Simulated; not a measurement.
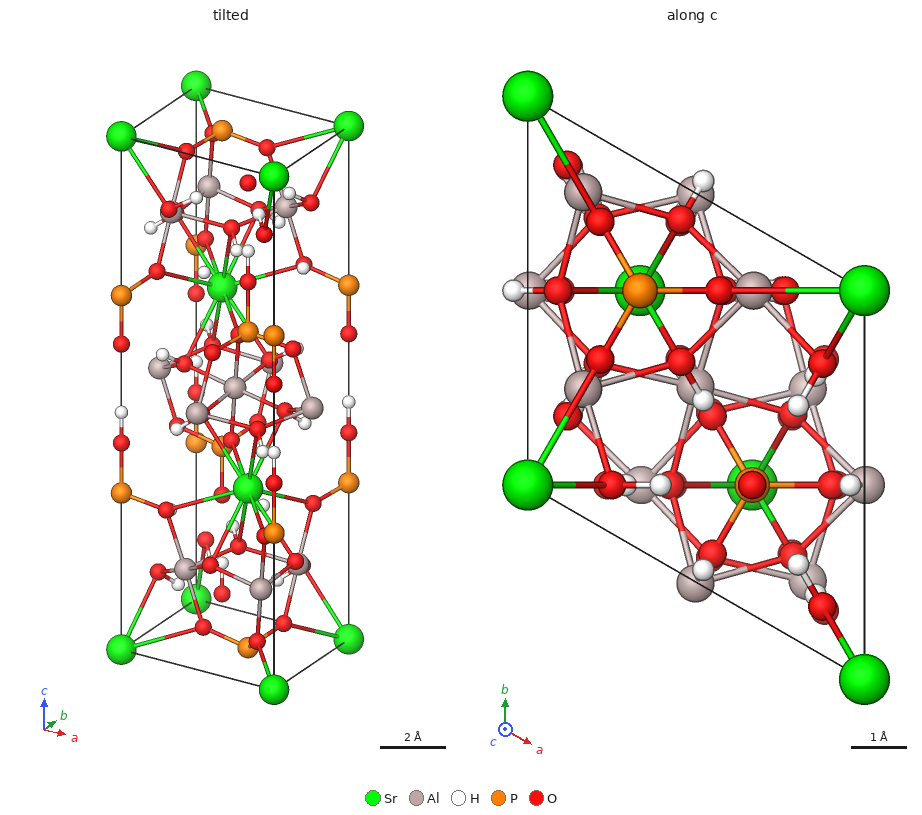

Ball-and-stick drawing of the structure, looking slightly off an axis and along the c axis. The frame is the conventional unit cell; atoms at its boundary are shown with their periodic copies.

Bond cut-offs: Al–O up to 2.43 Å, H–O up to 1.27 Å, O–P up to 2.01 Å, O–Sr up to 3.39 Å (cut-off distances).

The composition is SrAl3P2H7O14.

> What does the coordination shell of Al look like?

Six O in an octahedral arrangement at about 1.9 Å.

> What lies around P?

Each P has four O in a tetrahedral arrangement at about 1.5 to 1.6 Å.

> Describe the connectivity.

With all bonds counted the structure is a three-dimensional framework. Leaving out the bonds to Sr, what remains is Al3P2H7O14 layers parallel to (001).

The structure was taken from a structure listed in the Materials Project. Earlier steps of the study may have refined or changed the cell and positions. It was run through an electronic-structure code as a DFT input.

Time and hardware: the run behind this (27 atoms in its input) took 43 s (wall time) on one thread of Arm Neoverse V2. The host was shared, so the time is rough. The program was a development build.
